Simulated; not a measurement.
System: ScTe, space group P6_3/mmc (No. 194).

Starting cell:
```xyz
4
Lattice="4.1220 0.0000 0.0000 -2.0610 3.5698 0.0000 0.0000 0.0000 6.7350" Properties=species:S:1:pos:R:3 pbc="T T T"
Te    2.0610    1.1899    5.0513
Te    0.0000    2.3798    1.6838
Sc    0.0000    0.0000    3.3675
Sc    0.0000    0.0000    0.0000
```

Computed with an electronic-structure code: all-electron LAPW DFT, no spin polarisation; energies at scaled volumes of the given cell, shape and fractions fixed, counted from the fit's minimum, third-order Birch-Murnaghan fit. Level: PBE.

k mesh 8×8×4; occupations Fermi–Dirac; smearing width 0.05 eV; potentials all electron LAPW, scalar relativistic; program settings basis error eV/atom 0.001.

Predict the energy against volume. The volume takes the values 23.29, 23.78, 24.28, 24.78, 25.27, 25.77, 26.26 Å³/atom.

A third-order Birch–Murnaghan fit gives V0 = 25.83 Å³/atom, B0 = 64 GPa and B′ = 4.3. The energy is 59.93 meV/atom at volume 23.29 Å³/atom and 1.40 meV/atom at 26.26 Å³/atom; the lowest computed point is at volume 25.77 Å³/atom (0.03 meV/atom).

```csv
volume (Å³/atom),energy (meV/atom)
23.29,59.93
23.78,37.42
24.28,20.71
24.78,9.25
25.27,2.51
25.77,0.03
26.26,1.40
```

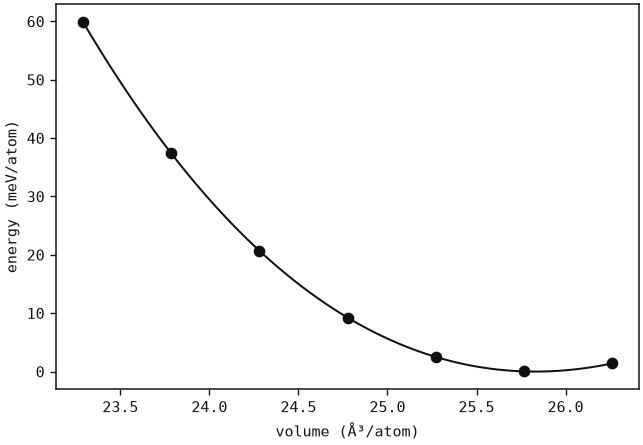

Note: shape and atomic fractions are frozen while scaling, which makes layered, chain and framework solids too stiff.

Run time: the PBE equation of state behind this (4 atoms in its input) took 2.5 min on 2 threads of Intel Xeon at 2.5 GHz (Skylake/Cascade Lake). The host was shared with other jobs. The program was a development build.
